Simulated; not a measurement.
# K2Au3: from the listed structure to its properties, part 3 of 4

The task, for K2Au3: relax cell and atoms, compute bands, density of states and charges and compare with the cell as listed.

DFT PBE, scalar-relativistic, plane waves, PAW. The steps go on from the part before.

## 4. Changing settings: n_extra_bands 4

The input, input.yaml:

```yaml
crystal:
  lattice:
    - [-2.4815661439, 2.7805535771, 5.1208206999]
    - [2.4815661439, -2.7805535771, 5.1208206999]
    - [2.4815661439, 2.7805535771, -5.1208206999]
  atoms:
    - { symbol: K, position: [0.6942194832, 0.1942194832, 0.5] }
    - { symbol: K, position: [0.3057805168, 0.8057805168, 0.5] }
    - { symbol: Au, position: [0.0, 0.0, 0.0] }
    - { symbol: Au, position: [0.2536691576, 0.5, 0.7536691576] }
    - { symbol: Au, position: [0.7463308424, 0.5, 0.2463308424] }
basis:
  ecutwfc: 420
kpoints:
  mp_grid: { grid: [10, 10, 10] }
hamiltonian:
  xc: pbe
scf:
  occupations: { method: gaussian, width: 0.1 }
  n_extra_bands: 4
output:
  forces: true
  eigenvalues: true
  stress: true
```

Command:

```console
$ dft run input.yaml --threads 1 --pin off --max-ram 2560MiB --backend cpu --events-out ev --progress --plain --runs-dir out
```

Output, cut to the lines that bear on the results:

```text
Warning: RAYON_NUM_THREADS=1 ignored (pool sized by the plan → 1); use --threads N
scf.n_extra_bands = 4 over 38 filled bands (N_el = 75.0): the run solves 42 bands
[...]
Pseudopotentials: kind: paw
Pseudopotential: K, paw, valence charge 9, recommended cutoff 420 eV (normal), K.paw
Pseudopotential: Au, paw, valence charge 19, recommended cutoff 420 eV (normal), Au.paw
Functional definition: PBE
[...]
Crystal: 5 atoms, lattice volume = 141.337 Å³
[...]
  atom   2  K      0.00000000     0.00000000     0.00147157
  atom   3  Au     0.00000000     0.00000000     0.00000000
  atom   4  Au     0.00000000     0.00180623     0.00000000
  atom   5  Au     0.00000000    -0.00180623     0.00000000
[...]
--- Stress (GPa, compression-positive) ---
       -0.002736       0.000000       0.000000
        0.000000      -0.003955       0.000000
        0.000000       0.000000      -0.009350
  P = ⅓ Tr σ = -0.0053 GPa (-0.053 kbar)
--- Band table (eV; the first three rows and the last of 171) ---
[...]
```

Wall time 51 s (1 thread of Arm Neoverse V1, shared host); peak memory 0.85 GiB.

| run | ending | energy change | pressure (GPa) | gap (eV) | force (eV/Å) | cycles | time |
| --- | --- | --- | --- | --- | --- | --- | --- |
| step 3 | converged | 0 | 0.0 | 0.00 | 0.00 | - | 5.9 min |
| variant | converged | 0.0 meV/atom | 0.0 | 0.00 | 0.00 | 8 | 51 s |

The changed band count doesn't alter the result here (within 0.5 meV/atom).

## 5. Static run: bands, density of states and charges

The input, input.yaml:

```yaml
crystal:
  lattice:
    - [-2.4815661439, 2.7805535771, 5.1208206999]
    - [2.4815661439, -2.7805535771, 5.1208206999]
    - [2.4815661439, 2.7805535771, -5.1208206999]
  atoms:
    - { symbol: K, position: [0.6942194832, 0.1942194832, 0.5] }
    - { symbol: K, position: [0.3057805168, 0.8057805168, 0.5] }
    - { symbol: Au, position: [0.0, 0.0, 0.0] }
    - { symbol: Au, position: [0.2536691576, 0.5, 0.7536691576] }
    - { symbol: Au, position: [0.7463308424, 0.5, 0.2463308424] }
basis:
  ecutwfc: 420
kpoints:
  mp_grid: { grid: [10, 10, 10] }
  band_path:
    path:
      - [[0.0, 0.0, 0.0], [0.5, 0.5, -0.5], [0.30871007, 0.69128993, -0.30871007]]
      - [[-0.30871007, 0.30871007, 0.30871007], [0.0, 0.0, 0.0], [0.32370949, -0.32370949, 0.32370949]]
      - [[0.67629051, 0.32370949, -0.32370949], [0.5, 0.5, -0.5]]
      - [[0.0, 0.0, 0.0], [0.0, 0.5, 0.0], [0.25, 0.25, 0.25], [0.5, 0.0, 0.0], [0.0, 0.0, 0.0], [0.0, 0.0, 0.5], [0.25, 0.25, 0.25]]
    npoints: 14
hamiltonian:
  xc: pbe
scf:
  occupations: { method: gaussian, width: 0.1 }
  n_extra_bands: 12
output:
  forces: true
  stress: true
  eigenvalues: true
  populations: true
  dos: { projected: true, de: 0.02, nscf_kmesh: { grid: [15, 15, 15] } }
  bader: true
  write_density: true
  write_potential: true
  elf: true
  volumetric_format: npy
```

Command:

```console
$ dft run input.yaml --threads 1 --pin off --max-ram 2560MiB --backend cpu --events-out ev --progress --plain --runs-dir out
```

Output:

```text
Warning: RAYON_NUM_THREADS=1 ignored (pool sized by the plan → 1); use --threads N
scf.n_extra_bands = 12 over 38 filled bands (N_el = 75.0): the run solves 50 bands
Engine: dft, aarch64-unknown-linux-gnu
Pseudopotentials: kind: paw
Pseudopotential: K, paw, valence charge 9, recommended cutoff 420 eV (normal), K.paw
Pseudopotential: Au, paw, valence charge 19, recommended cutoff 420 eV (normal), Au.paw
Functional definition: PBE
  parameter kappa = 0.804
  parameter beta = 0.06672455060314922
  exchange = pbe_x(kappa = kappa, mu = beta*pi^2/3)
  correlation = pbe_c(beta = beta)
Crystal: 5 atoms, lattice volume = 141.337 Å³
Basis set: ecut = 420 eV, 2793 PW (Γ), exchange–correlation on 90×90×90 points (8 copies of the dense FFT grid, shifted against one another)
Bands: 50, of which v1, the nominal top of the filled ones, is band 38 counted from 1 (37 counted from 0)
Symmetry: 8 space group operations
Space group: Immm (ITA 71), of the structure as read, at distance tolerance 5.2e-5 Å
k-points: 171 of 1000
Non-local potential: K, projectors of the file, l = 0: 3, l = 1: 2, l = 2: 2
Non-local potential: Au, projectors of the file, l = 0: 3, l = 1: 2, l = 2: 2, l = 3: 1
PAW form: soft (Blöchl's): semilocal exchange-correlation on the pseudo side does not see the compensation charge
PAW one-centre angular grid: K, 110 points (default); XC on 64 Gauss nodes
PAW one-centre angular grid: Au, 590 points (default); XC on 64 Gauss nodes
Initial density: superposition of atomic densities (neutral atoms: chi_scale 0, normalization atom), corrected by the library's trained network
Initial wavefunctions: pseudopotential atomic-orbital guess
Functional: x = pbe(κ = 0.804, μ = 0.2195149727645171), c = pbe(β = 0.06672455060314922)
SCF iter   1: F=—  HF=-42525.283480 eV  |F-HF|=—  |Δ(HF+E_count)|=         —  Δρ=1.51e-3  dr2=2.99e-3  ethr=1.77e-3  ⟨swp⟩=8.1  Hψ=37921  notcnv=0  defer=212
preconditioner: auto → Kerker (q_TF=auto, 2.455 Å⁻¹)  [metal: Δε(μ)=0.048 eV  Ē_g=11.148 eV  σ=0.100 eV  W_gap=0.25  n_scr=34 (ndim 8)  ℏωp=21.4 eV  f_vac=0.116  D(μ)=0.70/eV (n_scr^D=0)]
SCF iter   2: F=—  HF=-42525.284818 eV  |F-HF|=—  |Δ(HF+E_count)|=   1.34e-3  Δρ=8.69e-4  dr2=1.41e-3  ethr=3.99e-6  ⟨swp⟩=2.7  Hψ=15127  notcnv=0  defer=253
SCF iter   3: F=—  HF=-42525.284739 eV  |F-HF|=—  |Δ(HF+E_count)|=   7.89e-5  Δρ=3.57e-4  dr2=2.67e-4  ethr=1.89e-6  ⟨swp⟩=2.0  Hψ=10739  notcnv=0  defer=253
SCF iter   4: F=—  HF=-42525.284689 eV  |F-HF|=—  |Δ(HF+E_count)|=   5.03e-5  Δρ=1.25e-4  dr2=8.87e-5  ethr=3.56e-7  ⟨swp⟩=2.0  Hψ=11540  notcnv=0  defer=253
SCF iter   5: F=—  HF=-42525.284724 eV  |F-HF|=—  |Δ(HF+E_count)|=   3.48e-5  Δρ=5.81e-5  dr2=2.20e-5  ethr=1.18e-7  ⟨swp⟩=1.7  Hψ=7757  notcnv=0  defer=253
SCF iter   6: F=—  HF=-42525.284721 eV  |F-HF|=—  |Δ(HF+E_count)|=   2.63e-6  Δρ=3.74e-5  dr2=4.05e-6  ethr=2.93e-8  ⟨swp⟩=2.0  Hψ=10804  notcnv=0  defer=253
SCF iter   7: F=—  HF=-42525.284722 eV  |F-HF|=—  |Δ(HF+E_count)|=   4.84e-7  Δρ=9.91e-6  dr2=1.74e-7  ethr=5.40e-9  ⟨swp⟩=2.0  Hψ=11120  notcnv=0  defer=253
SCF iter   8: F=-42525.284722 eV  HF=-42525.284722 eV  |F-HF|=1.95e-8  |Δ(HF+E_count)|=   1.35e-7  Δρ=5.10e-6  dr2=5.64e-8  ethr=1.33e-10  ⟨swp⟩=14.4  Hψ=59006  notcnv=0
SCF 1 converged in 8 iterations: F = -42525.284722 eV  dr2 = 5.64e-8
NSCF: frozen V_eff on 158 k-points
NSCF: frozen V_eff on 512 k-points
SCF converged after 8 iterations
Free energy (F): -42525.284722 eV
Harris-Foulkes:  -42525.284722 eV  (|F-HF|=1.95e-8)
Internal energy: -42525.281091 eV  (E = F + TS)
E sigma→0 (E₀):  -42525.282906 eV
Entropy (-TS):   -0.003631 eV (-0.726 meV/atom)
Fermi energy:    9.391644 eV
--- Per-component energies (eV) ---
  E_band       = -1366.692006
  E_kinetic    = 2325.023742
  E_local      = -10275.775748  (includes V_loc(G=0)·N_el)
  E_nonlocal   = 244.782849
  E_hartree    = 4319.292706
  E_xc         = -954.554555
  E_vxc        = -1155.254429  (∫ρ·V_xc dr)
  E_paw        = -30683.631121  (= ΣΔE_a)
  E_vpaw       = -1144.082088  (= ΣTr[D̂ρ^β])
  E_aug_tail   = 0.004294  (compensation charges beyond the density's cutoff)
  E_ewald      = -7500.423258
  E_smearing   = -0.003631  (= −TS)
  E_closure    = -0.000000  (closes the sum)
  Σ components = -42525.284722   (vs F -42525.284722, Δ=0.00e0)
--- Forces (eV/Å), atoms counted from 1 ---
  atom   1  K      0.00000000     0.00000000    -0.00147590
  atom   2  K      0.00000000     0.00000000     0.00147590
  atom   3  Au     0.00000000     0.00000000     0.00000000
  atom   4  Au     0.00000000     0.00183349     0.00000000
  atom   5  Au     0.00000000    -0.00183349     0.00000000
  max |Σ_I F_I| component: 4.34e-19 eV/Å
--- Stress (GPa, compression-positive) ---
       -0.002531       0.000000       0.000000
        0.000000      -0.003822       0.000000
        0.000000       0.000000      -0.009040
  P = ⅓ Tr σ = -0.0051 GPa (-0.051 kbar)
--- Band table (eV; the first three rows and the last of 171) ---
  k-point 0: bands = ["-95.7538", "-95.7465", "-95.5964", "-47.3212", "-47.2061", "-47.1740", "-47.1579", "-47.1539", "-47.1446", "-47.0438", "-47.0221", "-47.0170", "-21.4807", "-21.4439", "-5.1186", "-5.0590", "-4.9951", "-4.9318", "-4.9223", "-4.9099", "2.5642", "4.1699", "4.6906", "4.7501", "4.9389", "5.1302", "5.1971", "5.7697", "5.8465", "5.8592", "5.9632", "6.2321", "6.2586", "6.6657", "6.8182", "7.2513", "9.8459", "10.5881", "10.6462", "10.8455", "11.6871", "12.5895", "13.3679", "13.8290", "14.2322", "15.5577", "16.0834", "16.6017", "17.2601", "17.3428"]
  k-point 1: bands = ["-95.7537", "-95.7466", "-95.5964", "-47.3178", "-47.2025", "-47.1736", "-47.1583", "-47.1562", "-47.1483", "-47.0458", "-47.0221", "-47.0161", "-21.4791", "-21.4453", "-5.1122", "-5.0537", "-5.0029", "-4.9430", "-4.9249", "-4.9071", "2.6864", "4.2286", "4.6342", "4.7339", "5.0175", "5.0315", "5.1845", "5.7099", "5.8902", "5.9559", "6.0857", "6.2281", "6.2598", "6.6157", "6.7572", "7.1740", "9.1023", "10.3155", "10.7404", "11.6261", "11.7090", "12.7957", "13.2767", "13.6745", "14.3596", "15.5029", "15.7308", "16.8281", "17.2197", "17.4052"]
  k-point 2: bands = ["-95.7531", "-95.7471", "-95.5964", "-47.3075", "-47.1933", "-47.1724", "-47.1622", "-47.1594", "-47.1592", "-47.0512", "-47.0222", "-47.0136", "-21.4750", "-21.4489", "-5.1083", "-5.0336", "-5.0265", "-4.9693", "-4.9235", "-4.9001", "3.0344", "4.3297", "4.5744", "4.7481", "4.8389", "5.1812", "5.3083", "5.5349", "5.9397", "6.1324", "6.2092", "6.2229", "6.2706", "6.4219", "6.6793", "7.0419", "8.2612", "9.5657", "11.1400", "11.4887", "12.5397", "12.9834", "13.0794", "13.4656", "14.6027", "15.5746", "15.9615", "16.6307", "17.0528", "17.2247"]
  k-point 170: bands = ["-95.7538", "-95.7465", "-95.5964", "-47.3212", "-47.2061", "-47.1740", "-47.1579", "-47.1539", "-47.1446", "-47.0438", "-47.0221", "-47.0170", "-21.4742", "-21.4498", "-5.1335", "-5.0668", "-5.0344", "-4.9218", "-4.9105", "-4.8981", "2.7618", "4.2436", "4.6678", "4.8137", "4.9032", "5.2037", "5.5362", "5.7424", "5.8240", "5.8520", "5.9209", "6.0839", "6.2912", "6.6648", "6.8297", "7.2562", "8.1304", "9.2522", "10.9680", "10.9775", "13.0812", "14.0271", "14.6045", "14.8806", "14.9944", "15.2875", "15.3230", "15.8455", "16.1522", "16.3527"]
--- Löwdin populations: 5 sites ---
  site symbol       q [e]
     0      K      8.4973
     1      K      8.4973
     2     Au     19.2584
     3     Au     19.1671
     4     Au     19.1671
  spilling = 0.005504 (of n_electrons = 75.000000)
--- Bader charges: 5 sites ---
  site symbol  charge [e]  shift [e]
     0      K      0.7507     0.0000
     1      K      0.7507     0.0000
     2     Au     -0.5021     0.0000
     3     Au     -0.4996     0.0000
     4     Au     -0.4996     0.0000
  estimated error of the sums over rays = 3.9e-4 e
```

It took 4.7 min on 1 thread of Arm Neoverse V1, shared host; peak memory 2 GiB.

By site:

| atom | Löwdin electrons | Bader charge (e) | Bader volume (Å³) |
| --- | --- | --- | --- |
| K1 | 8.50 | +0.75 | 22.2 |
| K2 | 8.50 | +0.75 | 22.2 |
| Au3 | 19.26 | -0.50 | 33.9 |
| Au4 | 19.17 | -0.50 | 31.5 |
| Au5 | 19.17 | -0.50 | 31.5 |

The Löwdin counts miss 0.41 of the 75 electrons, which the atomic orbitals do not span, so they are no charges.

bands.tsv at the labelled points (eV, zero at the Fermi level; the bands nearest the Fermi level):

| point | band 34 | band 35 | band 36 | band 37 | band 38 | band 39 | band 40 | band 41 |
| --- | --- | --- | --- | --- | --- | --- | --- | --- |
| Γ | -2.73 | -2.57 | -2.14 | 0.45 | 1.20 | 1.25 | 1.45 | 2.29 |
| X | -2.73 | -2.56 | -2.13 | -1.26 | -0.14 | 1.58 | 1.59 | 3.69 |
| F2 | -2.69 | -2.59 | -2.14 | -1.67 | 0.24 | 1.13 | 1.91 | 3.08 |
| Σ0 | -2.69 | -2.59 | -2.14 | -1.67 | 0.24 | 1.13 | 1.91 | 3.08 |
| Γ | -2.73 | -2.57 | -2.14 | 0.45 | 1.20 | 1.25 | 1.45 | 2.29 |
| Y0 | -3.15 | -2.94 | -2.65 | -2.40 | -0.14 | 2.43 | 2.65 | 3.23 |
| U0 | -3.15 | -2.94 | -2.65 | -2.40 | -0.14 | 2.43 | 2.65 | 3.23 |
| X | -2.73 | -2.56 | -2.13 | -1.26 | -0.14 | 1.58 | 1.59 | 3.69 |
| Γ | -2.73 | -2.57 | -2.14 | 0.45 | 1.20 | 1.25 | 1.45 | 2.29 |
| R | -2.66 | -2.60 | -2.36 | -1.54 | 1.33 | 1.59 | 1.83 | 2.05 |
| W | -3.23 | -2.93 | -2.92 | -1.19 | -1.17 | 0.41 | 2.38 | 2.50 |
| S | -3.22 | -3.11 | -2.83 | -2.63 | 1.21 | 1.59 | 2.56 | 3.31 |
| Γ | -2.73 | -2.57 | -2.14 | 0.45 | 1.20 | 1.25 | 1.45 | 2.29 |
| T | -3.23 | -2.94 | -2.92 | -1.19 | -1.17 | 0.61 | 1.89 | 2.49 |
| W | -3.23 | -2.93 | -2.92 | -1.19 | -1.17 | 0.41 | 2.38 | 2.50 |

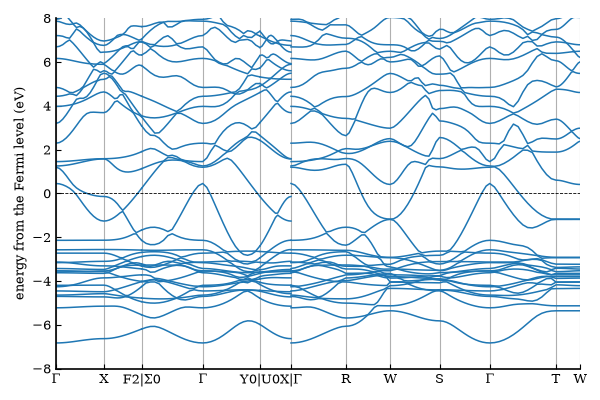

Bands along the path. Deeper bands lie below the window drawn.

States per cell in windows of 1 eV, from dos.tsv and pdos.tsv (zero at the Fermi level):

| from | to | total | K 4s | Au 6s | Au 5d |
| --- | --- | --- | --- | --- | --- |
| -6 | -5 | 2.54 | 0.04 | 0.59 | 1.89 |
| -5 | -4 | 8.44 | 0.14 | 0.43 | 7.80 |
| -4 | -3 | 14.60 | 0.23 | 1.25 | 12.96 |
| -3 | -2 | 5.71 | 0.08 | 0.30 | 5.26 |
| -2 | -1 | 1.58 | 0.11 | 0.53 | 0.87 |
| -1 | 0 | 1.13 | 0.27 | 0.47 | 0.23 |
| 0 | 1 | 1.42 | 0.58 | 0.33 | 0.12 |
| 1 | 2 | 2.29 | 0.65 | 0.34 | 0.12 |
| 2 | 3 | 2.35 | 0.27 | 0.18 | 0.07 |
| 3 | 4 | 2.85 | 0.21 | 0.23 | 0.05 |
| 4 | 5 | 3.40 | 0.15 | 0.20 | 0.05 |
| 5 | 6 | 3.03 | 0.15 | 0.15 | 0.02 |

A further 41 or so states lie below the table's range.

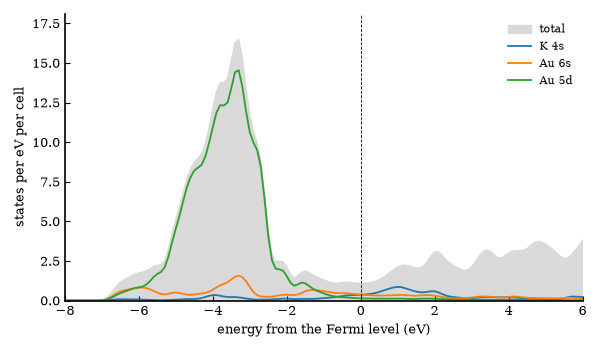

Total and projected density of states, smoothed over about 0.40 eV.

The maps below are laid out on this run's own conventional cell (a, b, c = 4.963, 5.561, 10.242 Å).

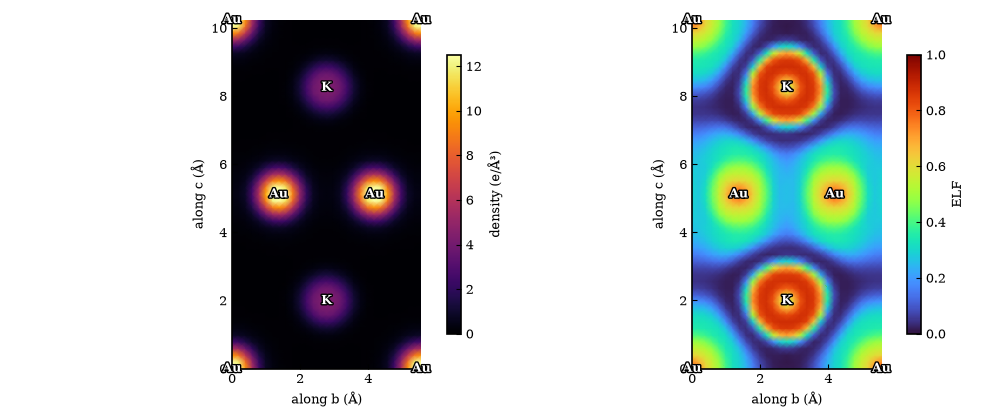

Density (left) and ELF (right) in a lattice plane of the grid's cell (edges 5.56 and 10.24 Å, at 0.000 of the third edge), which holds K and Au. Only atoms in the plane are labelled; the density scale stops at 12.52 e/Å³. Both are smooth fields of the valence electrons: close to the nuclei they are not physical.

(Part 3 of 4 ends here.)
